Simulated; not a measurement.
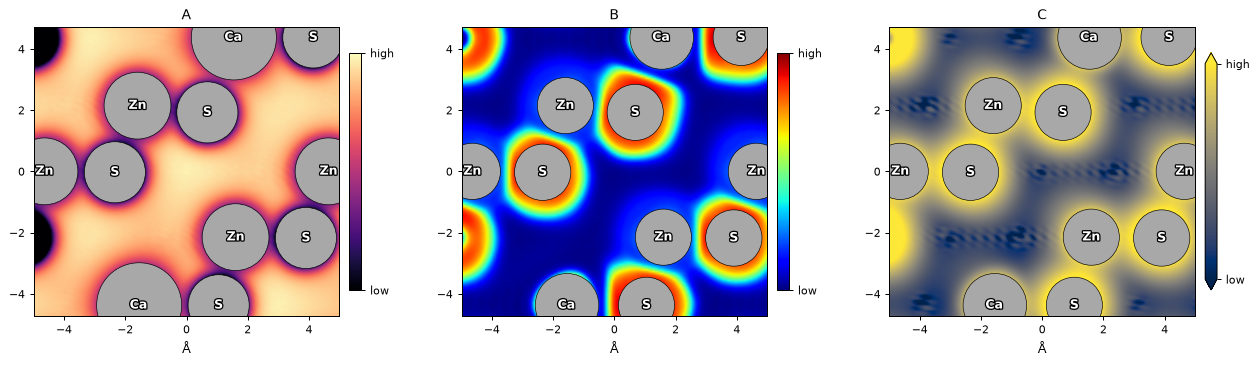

CaZn15S16 (cell with a defect): 3 fields on the (11̄0) plane of the calculation cell, with unlabelled colour scales. Grey discs cover the atomic cores.

Theory: DFT PBEsol, scalar-relativistic, plane waves, PAW.

Question: Which field does each panel show? The fields are: electron localisation function, electrostatic potential energy of an electron and valence pseudo-density.

Answer: Panel A: electrostatic potential energy of an electron (low next to the atoms, rising into the space between them). Panel B: electron localisation function. Panel C: valence pseudo-density. From the grid: Zn–S (2.29 Å): ρ is about 0.55 e/Å³ halfway; the ELF peaks at about 0.90 in the valence shell of S, 0.8 Å from its nucleus, and is about 0.55 at the midpoint. Ca–S (2.60 Å): the density is about 0.33 e/Å³ at the midpoint; the ELF peaks at about 0.90 in the valence shell of S, 0.8 Å from its nucleus, and is about 0.35 at the midpoint (an ionic contact with no shared pair).

Run time: the PBEsol relaxation behind this (32 atoms in its input) took 25 s on 8 threads of Arm Neoverse V2, with a peak memory of 1.4 GiB. The host was shared with other jobs. The program was a development build.
